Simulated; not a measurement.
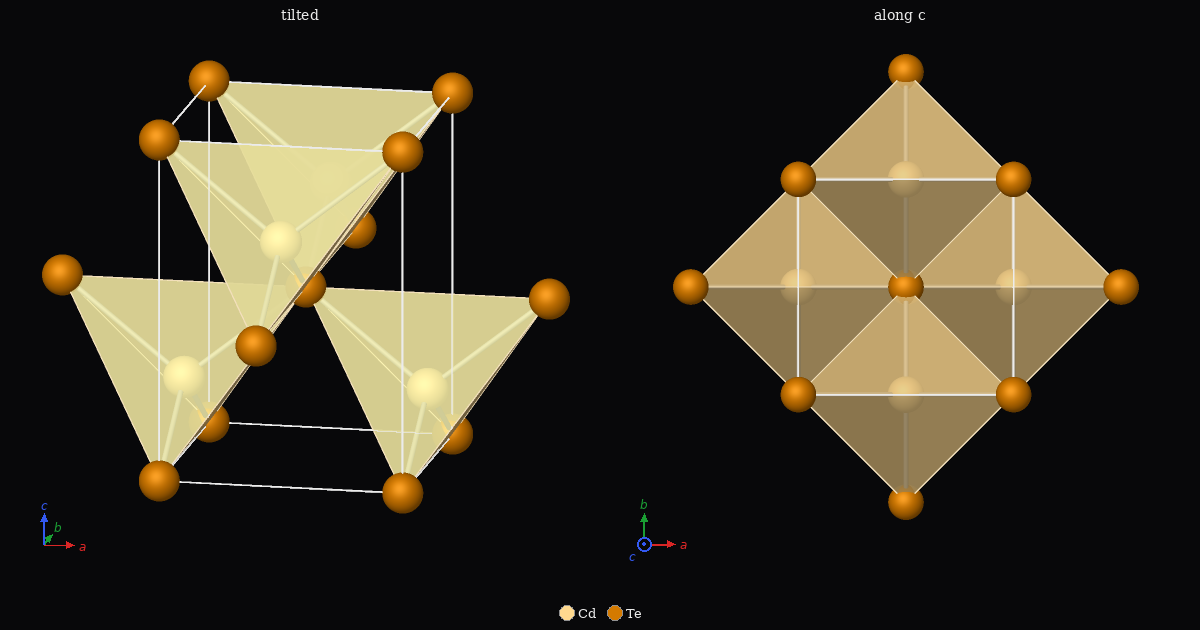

Polyhedral representation of a periodic structure, projected slightly off an axis and along the c axis. The conventional unit cell is drawn as a box. A few atoms beyond the faces are included. Cell: a = 4.533 Å, b = 4.533 Å, c = 6.410 Å, α = 90.00°, β = 90.00°, γ = 90.00°.

It has the composition CdTe. It belongs to space group Imm2 (No. 44) and has a body-centred orthorhombic lattice. With Z = 2, the cell contains 2 Cd, 2 Te. The polyhedra are CdTe4 tetrahedra; they share corners. Cd sits among four Te in a distorted tetrahedral arrangement at about 2.7 to 2.9 Å. Each Te atom is coordinated by four Cd in a distorted tetrahedral arrangement at about 2.7 to 2.9 Å. The bonds build a three-dimensional framework.

The initial geometry was a structure as deposited in the Crystallography Open Database. The cell was then strained or its atoms displaced on purpose. It was run through an electronic-structure code as a DFT input.

At this level of theory the run's own cell isn't at rest (compressed, at 5 GPa and force components up to 1.0 eV/Å), so its distances can differ from those at equilibrium, the more so the softer the solid.

Timing: the run behind this (2 atoms in its input) took 20 s of wall time on one thread of Arm Neoverse V2, with a peak memory of 0.49 GiB. The command was `dft run input.yaml --threads 1 --pin off --max-ram 2048MiB --backend cpu --events-out ev --progress --plain --runs-dir out`. The host was shared, and the program was a development build.
